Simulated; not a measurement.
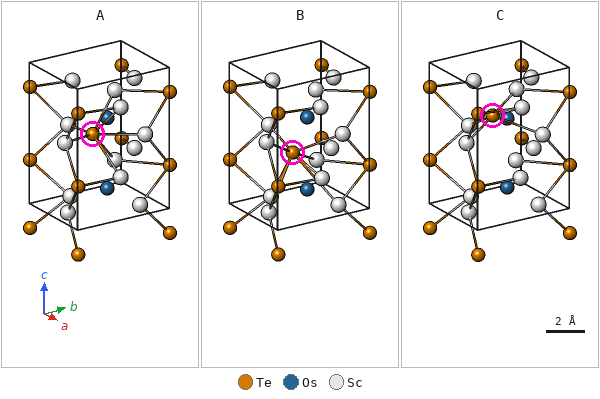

3 geometries from a converged minimum-energy path of a defect cell of composition Sc$_{12}$Te$_{3}$Os$_{2}$ with a Te vacancy (17 atoms in the cell), shuffled. The picture is a ball-and-stick view of the simulation cell (origin moved), seen slightly off an axis. The moving atom is ringed, with any periodic copies. Bonds to atoms that aren't drawn are left out.

Level of theory: DFT, PAW plane waves, PBE. Settings: plane-wave cutoff 420 eV; k-point mesh 2 × 2 × 2; cold smearing 0.15 eV; 3 movable images; climbing image; force threshold 0.05 eV/Å; iteration limit 40.

One of them is the converged climbing image. Which?

Answer. A. In order along the path, whose images run from 0 to 4: C (image 1, +0.71 eV), A (image 2, +1.12 eV), B (image 3, +0.70 eV). It is a vacancy jump: a nearby atom moves into the empty site and leaves its own site empty. A Te atom travels furthest, 3.86 Å from end to end, along −c, on a straight line. At the highest image its nearest neighbour (Sc) is 2.82 Å away, against 2.98 Å at the start, and the surrounding atoms stand up to 0.42 Å off the mean of their end positions.

Limits of the set-up: the periodic images lie only 7.6 Å apart, so the values are limited by the cell's size.

Run time: the run behind this (17 atoms in its input) took 96 s of wall time on 4 threads of Intel Xeon 6975P-C (Granite Rapids), with a peak memory of 2.4 GiB. Command: `dft run input.yaml --threads 4 --pin off --max-ram 8192MiB --backend cpu --events-out ev --progress --plain --runs-dir out`. The host was shared, so the time is rough. The program was a development build.
